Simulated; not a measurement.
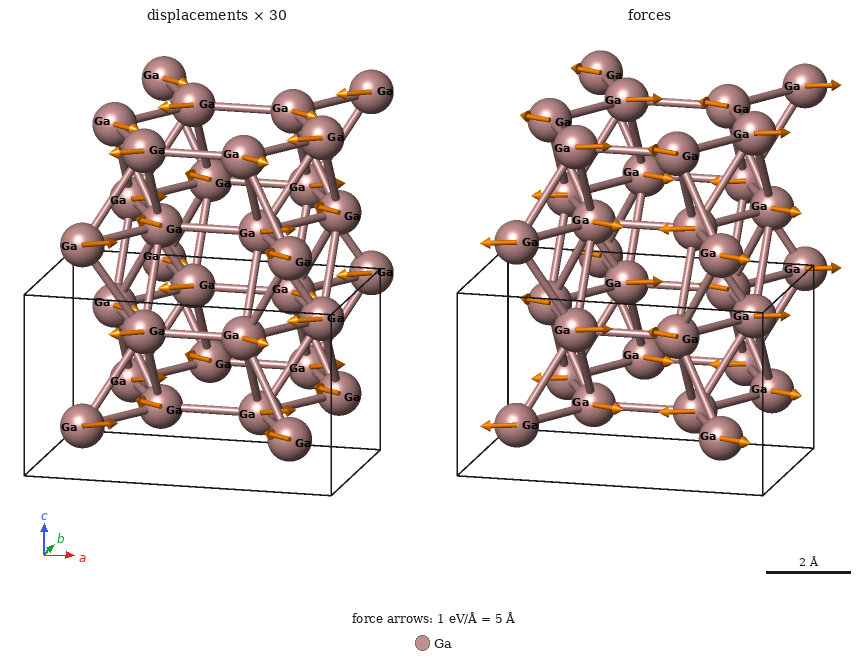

Left: a symmetric starting cell of Ga, with orange arrows for the displacements applied to it (without the part that the change of the cell carries along). Right: the displaced structure with the computed forces. Besides, the cell is strained by +3.3 % along b, +1.0 % along c, −0.4 % along a (volume +3.9 %). Style: ball-and-stick. Shown: the conventional cell (2 times the calculation's cell), repeated 1 × 2 × 2 with one cell outlined, slightly off an axis. Lengths and directions refer to the drawn axes.

Theory: DFT PBE, scalar-relativistic, plane waves, PAW. Set-up: plane-wave cutoff 420 eV; k-point mesh 10 × 10 × 10; occupations gaussian; smearing width 0.1 eV; no spin polarisation.

Q: Describe the distortion and the response.

A: Atoms are displaced by 0.03 Å relative to the cell. No relaxation follows. The starting cell wasn't computed here and needn't be at equilibrium, so the pressure needn't be due to the change alone. Near-neighbour distances before and after: Ga–Ga 2.757 → 2.825 Å, Ga–Ga 2.479 → 2.519 Å, Ga–Ga 2.684 → 2.723 Å, Ga–Ga 2.711 → 2.701 Å. The space group stays Cmcm (No. 63). The pressure is 1.3 GPa (not all of it need come from the change, since the unchanged cell can be under pressure at this level too). The principal stresses (compression positive) are −0.1 GPa along b and 2.0 GPa across it. The largest forces, 0.18 eV/Å, act on 4 Ga atoms of the calculation's cell. The forces point straight back along the displacements (cosine −0.98).

Time and hardware: the PBE single point behind this (4 atoms in its input) took 29 s of wall time on one thread (processor not recorded). The command was `dft run input.yaml --threads 1 --pin off --max-ram 1331MiB --backend cpu --events-out ev --progress --plain --runs-dir out`. The program was a development build.
